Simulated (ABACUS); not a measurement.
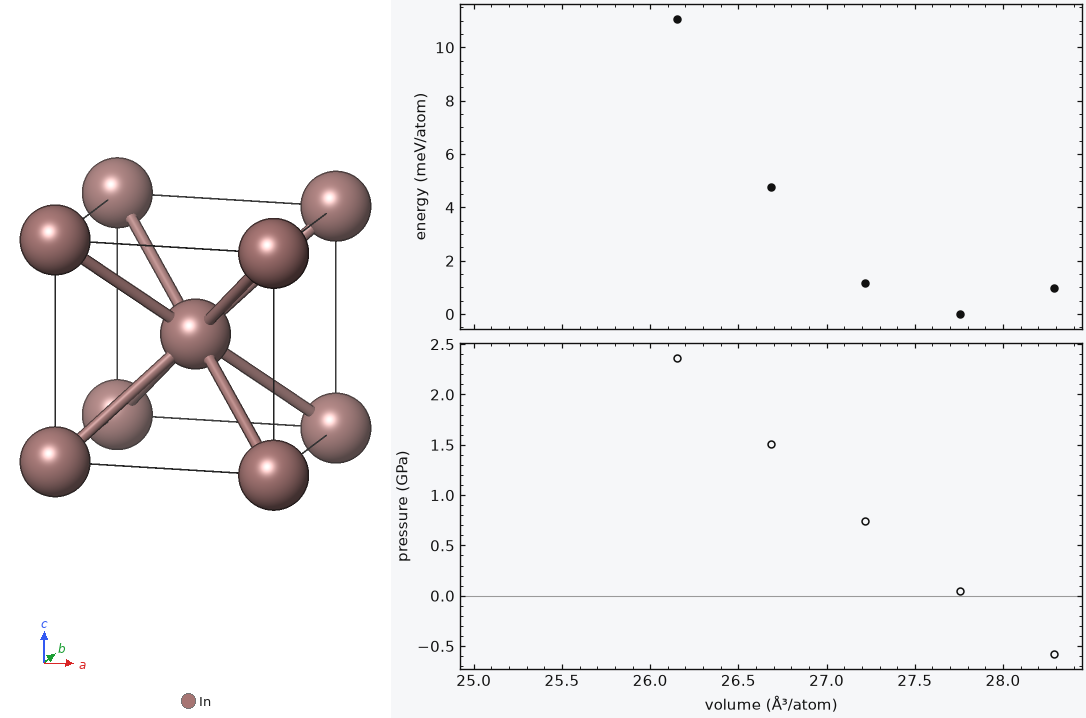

The figure shows the energy and pressure against volume for In, space group Im-3m (No. 229). The conventional cell is drawn beside the plot.

The given structure:
```
In
1.0
    -1.88253    1.88253    1.88253
     1.88253   -1.88253    1.88253
     1.88253    1.88253   -1.88253
In
1
Direct
  0.00000 0.00000 0.00000
```

Method: DFT in plane waves or numerical atomic orbitals with pseudopotentials, no spin polarisation; energies at scaled volumes of the given cell, shape and fractions fixed, counted from the fit's minimum, third-order Birch-Murnaghan fit (ABACUS 3.10.1). Level: PBE.

```tsv
setting	value
k mesh	10×10×10
occupations	Fermi–Dirac
smearing width	0.05 eV
potentials	PseudoDojo NC SR 0.4.1 PBE standard
wave cutoff	966 eV
density cutoff	3864 eV
program settings	basis pw
```

The points at volume 25.08 Å³/atom and 25.62 Å³/atom are left out of the plot. What values does the calculation give there?

| volume (Å³/atom) | energy (meV/atom) | pressure (GPa) |
| --- | --- | --- |
| 25.08 | 33.13 | 4.39 |
| 25.62 | 20.39 | 3.30 |

Time and hardware: 8 timed runs behind this (PBE equation of state) took 3.1 to 25 s of wall time each (median 3.6 s), on 4 MPI ranks of Intel Xeon 6975P-C (Granite Rapids). Launch command: `OMP_NUM_THREADS=1 mpirun -np 4 abacus > log`. The hosts were shared, so the times are rough.
